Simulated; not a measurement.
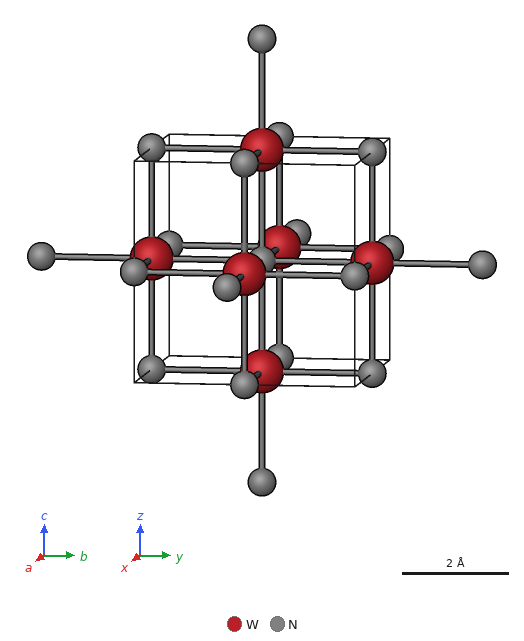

Energy scan for crystalline W$_{3}$N$_{4}$ (Pm-3m), in which the cell is strained along z alone, with the atoms kept at their fractional coordinates. x, y and z are the Cartesian axes of the input. The picture shows the reference cell. The picture is a ball-and-stick view of the cell of the calculation, seen along the a axis, with a slight tilt.

Computed with DFT PBE, scalar-relativistic, plane waves, PAW. Set-up: plane-wave cutoff 420 eV; k-point mesh 10 × 10 × 10; occupations gaussian; smearing width 0.15 eV; no spin polarisation. Energies (free energies at the smearing named) are counted from the relaxed crystal.

The input:
```yaml
crystal:
  lattice:
    - [4.2161367386, 0.0, 0.0]
    - [0.0, 4.2161367386, 0.0]
    - [0.0, 0.0, 4.2161367386]
  atoms:
    - { symbol: W, position: [0.5, 0.5, 0.0] }
    - { symbol: W, position: [0.0, 0.5, 0.5] }
    - { symbol: W, position: [0.5, 0.0, 0.5] }
    - { symbol: "N", position: [0.5, 0.5, 0.5] }
    - { symbol: "N", position: [0.5, 0.0, 0.0] }
    - { symbol: "N", position: [0.0, 0.5, 0.0] }
    - { symbol: "N", position: [0.0, 0.0, 0.5] }
basis:
  ecutwfc: 420
kpoints:
  mp_grid: { grid: [10, 10, 10] }
hamiltonian:
  xc: pbe
scf:
  occupations: { method: gaussian, width: 0.15 }
output:
  forces: true
  stress: true
  eigenvalues: true
```

Run as
```bash
dft run input.yaml --threads 2 --pin off --max-ram 5120MiB --backend cpu --events-out ev --progress --plain --runs-dir out
```

Q: What energies does the calculation give (the strain: −0.0200, −0.0150, −0.0100, −0.0050, 0.0000, 0.0050, 0.0100, 0.0150, 0.0175, 0.0200)?

A:
| strain | energy change (meV/atom) |
| --- | --- |
| −0.0200 | 10.2 |
| −0.0150 | 5.6 |
| −0.0100 | 2.4 |
| −0.0050 | 0.5 |
| 0.0000 | 0.0 |
| 0.0050 | 0.6 |
| 0.0100 | 2.4 |
| 0.0150 | 5.1 |
| 0.0175 | 6.9 |
| 0.0200 | 8.8 |

Of the computed points the lowest is at the strain 0.00, 0.0 meV/atom. The end points stand at 10.2 meV/atom (−0.02) and 8.8 meV/atom (0.02). The curvature at zero strain, (1/V) d²E/dε², is about 710 GPa; it is C₃₃ with clamped ions. The distortion takes the space group from Pm-3m to P4/mmm. At the strain −0.02 the cell of the drawing goes c 4.216 → 4.132 Å.

Timing: 10 of the runs behind this (PBE single point; inputs of 7 atoms) took 4.3 to 8.1 s of wall time each (median 4.7 s), on 2 threads of Intel Xeon 6975P-C (Granite Rapids) or Intel Xeon at 2.5 GHz (Skylake/Cascade Lake). The hosts were shared with other jobs. The program was a development build.
